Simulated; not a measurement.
# Calculations on LiAlO$_{2}$

Part 1: A change

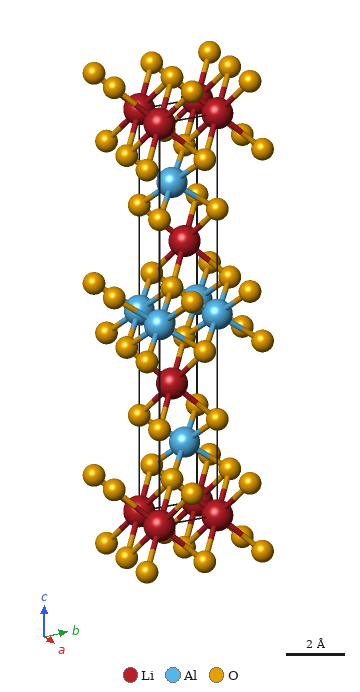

This is a symmetric starting cell of LiAlO$_{2}$. A ball-and-stick model of the conventional cell (3 times the calculation's cell), seen slightly off an axis. Lengths and directions refer to the drawn axes.

These are results of DFT PBEsol, scalar-relativistic, plane waves, PAW, not measurements. Settings: plane-wave cutoff 420 eV; k-point mesh 9 × 9 × 9; occupations gaussian; smearing width 0.02 eV; no spin polarisation.

The variant: The cell is strained by +1.4 % along c and +4.4 % across it (volume +10.6 %) and the O atoms are displaced by 0.22 Å relative to the cell. No relaxation follows. The starting cell wasn't computed here and needn't be at equilibrium, so the pressure needn't be due to the change alone.

Question: What does the calculation give for the changed structure?

Answer: Near-neighbour distances before and after: Li–O 2.095 → 2.303 Å, Al–O 1.906 → 1.871 Å. The space group stays R-3m (No. 166). The pressure is 6.3 GPa (not all of it need come from the change, since the unchanged cell can be under pressure at this level too). The principal stresses (compression positive) are 18.3 GPa along c and 0.2 GPa across it. The largest forces, 4.2 eV/Å, act on 2 O atoms of the calculation's cell. The forces point straight back along the displacements (cosine −1.00).

Drawn alike, the variant:

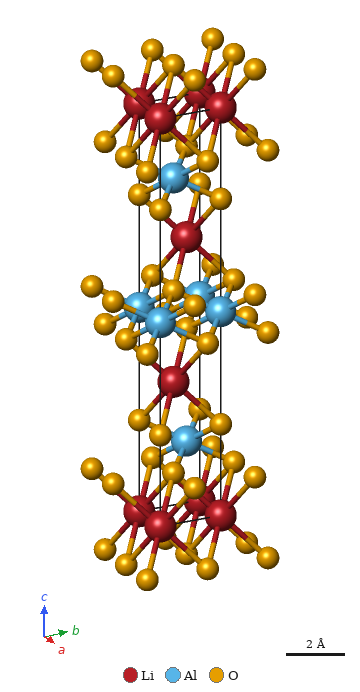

Part 2: A change

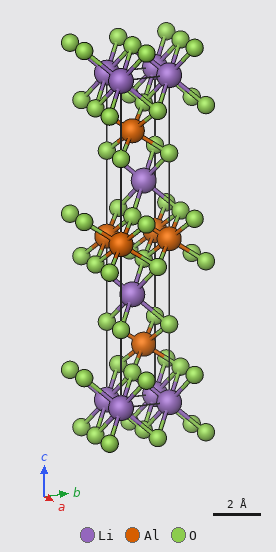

This is a symmetric starting cell of LiAlO₂. The picture is a ball-and-stick view of the conventional cell (3 times the calculation's cell), seen slightly off an axis. Lengths and directions refer to the drawn axes.

Level of theory: DFT PBEsol, scalar-relativistic, plane waves, PAW. (plane-wave cutoff 420 eV; k-point mesh 9 × 9 × 9; occupations gaussian; smearing width 0.02 eV; no spin polarisation)

The variant: The cell is strained by −6.4 % along c and −0.4 % across it (volume −7.2 %) and the O atoms are displaced by 0.20 Å relative to the cell. No relaxation follows. The starting cell wasn't computed here and needn't be at equilibrium, so the pressure needn't be due to the change alone.

Q: What is the effect?

A: Near-neighbour distances before and after: Al–O 1.906 → 1.773 Å, Li–O 2.095 → 2.163 Å. The space group stays R-3m (No. 166). The pressure is 50.5 GPa (not all of it need come from the change, since the unchanged cell can be under pressure at this level too). The principal stresses (compression positive) are 59.4 GPa along c and 46.0 GPa across it. The largest forces, 7.5 eV/Å, act on 2 O atoms of the calculation's cell. The forces point straight back along the displacements (cosine −1.00).

Drawn alike, the variant:

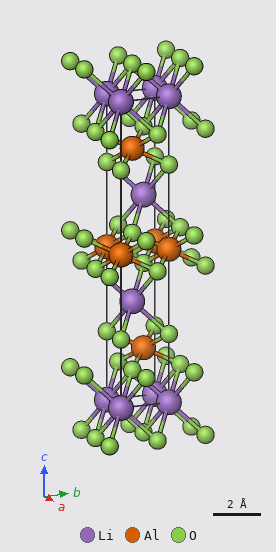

Part 3: Distortion

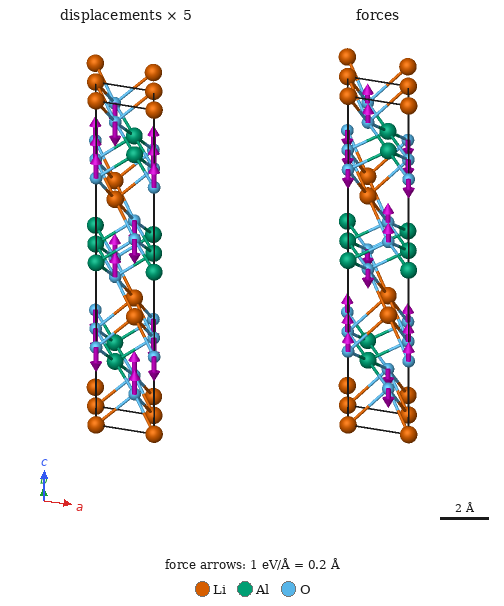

Left: a symmetric starting cell of LiAlO$_{2}$, with purple arrows for the displacements applied to it (without the part that the change of the cell carries along). Right: the displaced structure with the computed forces. Besides, the cell is strained by +1.4 % along c and +4.4 % across it (volume +10.6 %). Style: ball-and-stick. Shown: the conventional cell (3 times the calculation's cell), repeated 1 × 2 × 1 with one cell outlined, from a free direction. Lengths and directions refer to the drawn axes.

All numbers below come from DFT PBEsol, scalar-relativistic, plane waves, PAW. Settings: plane-wave cutoff 420 eV; k-point mesh 9 × 9 × 9; occupations gaussian; smearing width 0.02 eV; no spin polarisation.

> How do the forces relate to the distortion?

The O atoms are displaced by 0.22 Å relative to the cell. No relaxation follows. The starting cell wasn't computed here and needn't be at equilibrium, so the pressure needn't be due to the change alone. Among the bonded contacts that change: Li–O 2.095 → 2.303 Å, Al–O 1.906 → 1.871 Å. The space group stays R-3m (No. 166). The pressure is 6.3 GPa (not all of it need come from the change, since the unchanged cell can be under pressure at this level too). The principal stresses (compression positive) are 18.3 GPa along c and 0.2 GPa across it. The largest forces, 4.2 eV/Å, act on 2 O atoms of the calculation's cell. The forces point straight back along the displacements (cosine −1.00).

Part 4: Distortion

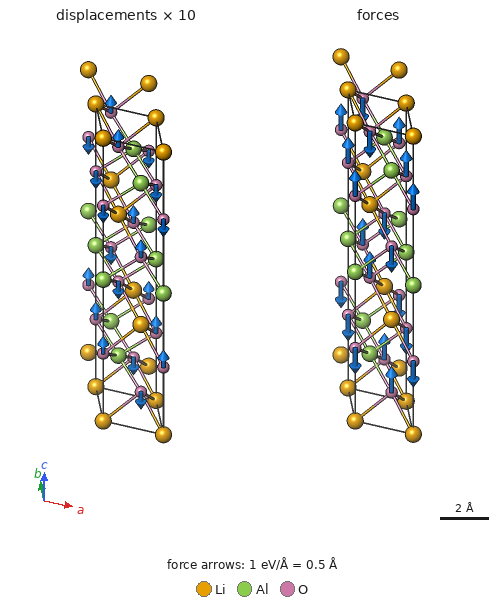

Left: a symmetric starting cell of LiAlO$_{2}$, with blue arrows for the displacements applied to it (without the part that the change of the cell carries along). Right: the displaced structure with the computed forces. Besides, the cell is strained by +5.4 % along c and −3.6 % across it (volume −2.0 %). A ball-and-stick model of the conventional cell (3 times the calculation's cell), repeated 1 × 2 × 1 with one cell outlined, seen from a free direction. Lengths and directions refer to the drawn axes.

Method: DFT r2SCAN, scalar-relativistic, plane waves, PAW. Settings: plane-wave cutoff 500 eV; k-point mesh 9 × 9 × 9; occupations gaussian; smearing width 0.02 eV; no spin polarisation.

**How do the forces relate to the distortion?**

The O atoms are displaced by 0.09 Å relative to the cell. No relaxation follows. The starting cell wasn't computed here and needn't be at equilibrium, so the pressure needn't be due to the change alone. Near-neighbour distances before and after: Li–O 2.095 → 2.040 Å, Al–O 1.906 → 1.940 Å. The space group stays R-3m (No. 166). The pressure is −0.1 GPa (not all of it need come from the change, since the unchanged cell can be under pressure at this level too). The principal stresses (compression positive) are −33.4 GPa along c and 16.6 GPa across it. The largest forces, 2.6 eV/Å, act on 2 O atoms of the calculation's cell. The forces point straight back along the displacements (cosine −1.00).

Wall-clock times with 4 atoms in the input: PBEsol single point (2 runs), 2.1 to 2.4 s each; r2SCAN single point, 5.4 s. They ran on one thread (processor not recorded). Launch command: `dft run input.yaml --threads 1 --pin off --max-ram 1331MiB --backend cpu --events-out ev --progress --plain --runs-dir out`. The times give a sense of scale, and aren't a controlled comparison. The program was a development build.
